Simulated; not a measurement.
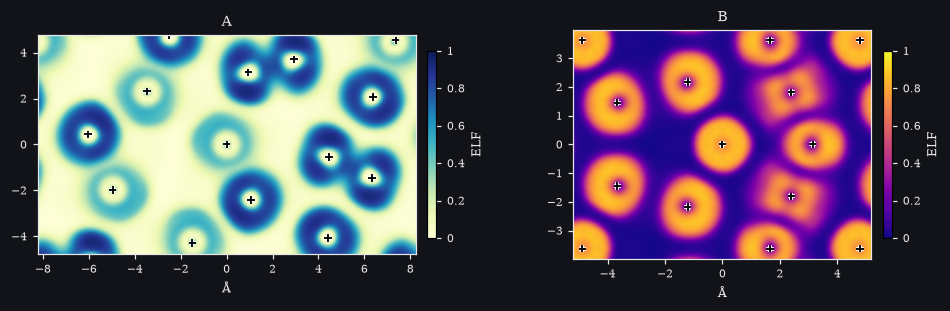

The electron localisation function of 2 systems, each on a plane through atoms (crosses mark nuclei in the plane).

Computed with an electronic-structure code, DFT PBEsol, spin-orbit coupling, plane waves, PAW.

System 1: CaIrO3, the (100) plane of the conventional cell. Space group Cmcm.

```
Ca Ir O
1.0
     3.17339    0.00000    0.00000
     0.00000    9.67050    0.00000
     0.00000    0.00000    7.24685
Ca Ir O
4 4 12
Cartesian
  0.0000 7.2717 5.4351
  1.5867 2.4365 5.4351
  0.0000 2.3988 1.8117
  1.5867 7.2340 1.8117
  0.0000 0.0000 3.6234
  1.5867 4.8353 3.6234
  0.0000 0.0000 0.0000
  1.5867 4.8353 0.0000
  0.0000 0.7400 5.4351
  1.5867 5.5752 5.4351
  0.0000 8.9305 1.8117
  1.5867 4.0953 1.8117
  0.0000 3.6143 6.8908
  1.5867 8.4495 6.8908
  0.0000 6.0562 3.2674
  1.5867 1.2210 3.2674
  0.0000 6.0562 0.3560
  1.5867 1.2210 0.3560
  0.0000 3.6143 3.9795
  1.5867 8.4495 3.9795
```

System 2: BiS2, the (010) plane of the conventional cell. Space group C2/m; a cell that goes back to a database of computed crystals (as listed there, or changed since), not necessarily the ambient phase.

```yaml
crystal:
  lattice:
    - [15.75690, 0.00000, 0.06820]
    - [0.00000, 3.99314, 0.00000]
    - [-6.94206, 0.00000, 8.80471]
  atoms:
    - { symbol: Bi, position: [0.20723, 0.50000, 0.61302] }
    - { symbol: Bi, position: [0.70723, 0.00000, 0.61302] }
    - { symbol: Bi, position: [0.10107, 0.50000, 0.87442] }
    - { symbol: Bi, position: [0.60107, 0.00000, 0.87442] }
    - { symbol: Bi, position: [0.39893, 0.00000, 0.12558] }
    - { symbol: Bi, position: [0.89893, 0.50000, 0.12558] }
    - { symbol: Bi, position: [0.29277, 0.00000, 0.38698] }
    - { symbol: Bi, position: [0.79277, 0.50000, 0.38698] }
    - { symbol: S, position: [0.15351, 0.50000, 0.33753] }
    - { symbol: S, position: [0.65351, 0.00000, 0.33753] }
    - { symbol: S, position: [0.21450, 0.00000, 0.84760] }
    - { symbol: S, position: [0.71450, 0.50000, 0.84760] }
    - { symbol: S, position: [0.07692, 0.00000, 0.03203] }
    - { symbol: S, position: [0.57692, 0.50000, 0.03203] }
    - { symbol: S, position: [0.28550, 0.50000, 0.15240] }
    - { symbol: S, position: [0.78550, 0.00000, 0.15240] }
    - { symbol: S, position: [0.46353, 0.50000, 0.55209] }
    - { symbol: S, position: [0.96353, 0.00000, 0.55209] }
    - { symbol: S, position: [0.42308, 0.50000, 0.96797] }
    - { symbol: S, position: [0.92308, 0.00000, 0.96797] }
    - { symbol: S, position: [0.34649, 0.00000, 0.66247] }
    - { symbol: S, position: [0.84649, 0.50000, 0.66247] }
    - { symbol: S, position: [0.03647, 0.00000, 0.44791] }
    - { symbol: S, position: [0.53647, 0.50000, 0.44791] }
```

Match each panel to its system.

Answer. Panel A is system 2, BiS2: the plane holds Bi and S. S–S (2.06 Å): the ELF peaks at about 0.80 between the atoms; a shared electron pair. Panel B is system 1, CaIrO3: the plane holds Ca, Ir and O. Ir–O (1.96 Å): the ELF peaks at about 0.80 in the valence shell of O, 0.6 Å from its nucleus, and is about 0.20 at the midpoint: no localised pair shows between them.

Time and hardware: of two timed runs behind this (PBEsol single point with spin-orbit coupling; inputs of 10 to 12 atoms), the shorter took 3.1 min of wall time and the longer 4.3 min, on 4 to 8 threads of Intel Xeon at 2.7 GHz or virtual AMD Turin (Zen 5). Launch command of the longer: `dft run input.yaml --threads 4 --pin off --max-ram 10240MiB --backend cpu --events-out ev --progress --plain --runs-dir out`. The hosts were shared with other jobs. The program was a development build.
